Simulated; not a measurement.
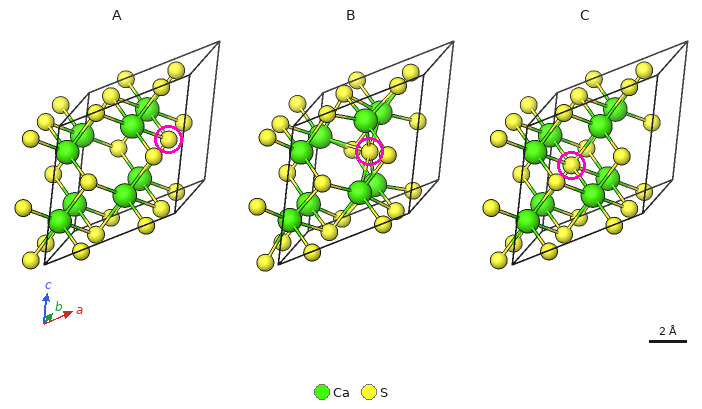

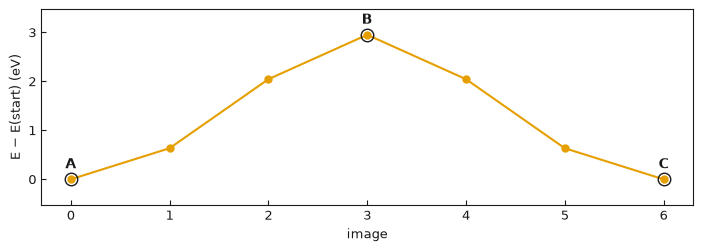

A nudged-elastic-band calculation for a defect cell of composition Ca8S7 with an S vacancy (15 atoms in the cell). Images are numbered from 0 (start) to 6 (end). Frames A to C are images 0, 3, 6. Style: ball-and-stick. Shown: the reduced simulation cell (origin moved), slightly off an axis. The moving atom is ringed, with any periodic copies. Lengths and directions refer to the drawn axes. Bonds to atoms that aren't drawn are left out.

Theory: DFT, PAW plane waves, PBE. Settings: plane-wave cutoff 420 eV; k-point mesh 2 × 2 × 2; Fermi-Dirac smearing 0.05 eV; 5 movable images; climbing image; force threshold 0.1 eV/Å; iteration limit 40.

Q: Describe the mechanism and the energy profile.

A: It is a vacancy jump: a nearby atom moves into the empty site and leaves its own site empty. An S atom travels furthest, 3.98 Å from end to end, along −a, on a straight line. At the highest image its nearest neighbour (Ca) is 2.44 Å away, against 2.82 Å at the start, and the surrounding atoms stand up to 0.45 Å off the mean of their end positions. The two ends have the same energy, and the highest point, image 3, lies 2.95 eV above the start. The band converged in 10 iterations. The largest component of the band force went from 8.6 to 0.03 eV/Å. The climbing image converged on the top of the path. Its curvatures weren't checked. The force threshold of 0.1 eV/Å is loose, so the barrier is approximate.

Limits of the set-up: the k-point mesh may be coarse for a cell with partly filled bands; the periodic images lie only 8.0 Å apart, so the values are limited by the cell's size.

Cost: 2.2 min on 4 threads of Intel(R) Xeon(R) Platinum 8488C (Sapphire Rapids) (shared host), peak memory 1.8 GiB.
